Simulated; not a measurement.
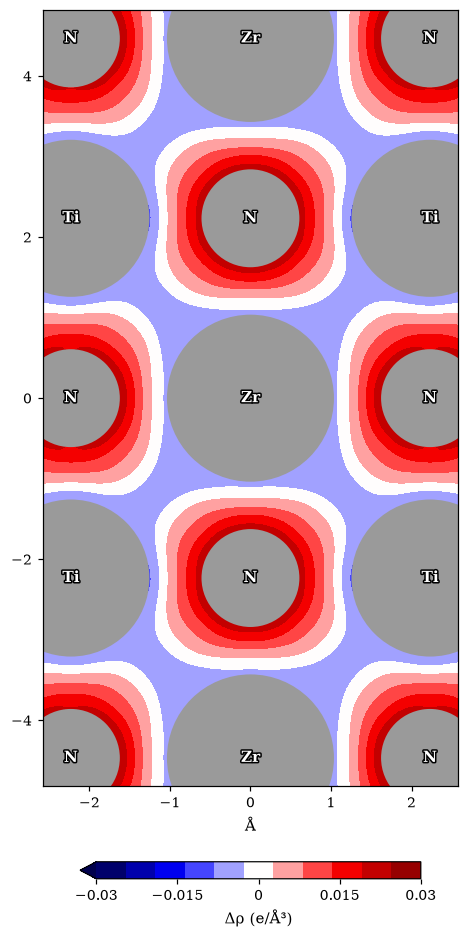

ZrTiN₂: difference of two self-consistent densities at the same geometry, ρ(r2SCAN) − ρ(PBE), on the (110) plane of the conventional cell. Grey discs cover the cores, where the PAW densities can't be compared. Cores are masked to 1.0 Å (Zr), 1.0 Å (Ti) and 0.6 Å (N).

Space group P4/mmm. The cell comes from a database of computed structures, not from a measurement.

Both runs: unnamed code, scalar-relativistic, plane waves and PAW, same cutoff, k-points and PAW files (made with PBE).

> How does the change of level move the electrons?

Against PBE, and outside the masked cores, the largest gain lies at the edge of the masked core of N, and the largest loss, 0.008 e/Å³, lies 1.4 Å from a zirconium nucleus and 1.6 Å from a nitrogen one.
- Bader charges are Zr +2.00, Ti +1.67 and N −1.83 e with PBE and Zr +2.09, Ti +1.75 and N −1.92 e with r2SCAN.
- At this volume the pressure is −3 GPa with PBE and −5 GPa with r2SCAN.

Run times: 38 s (r2SCAN) and 32 s (base cell), on 1 thread of Arm Neoverse V1, on a shared host.
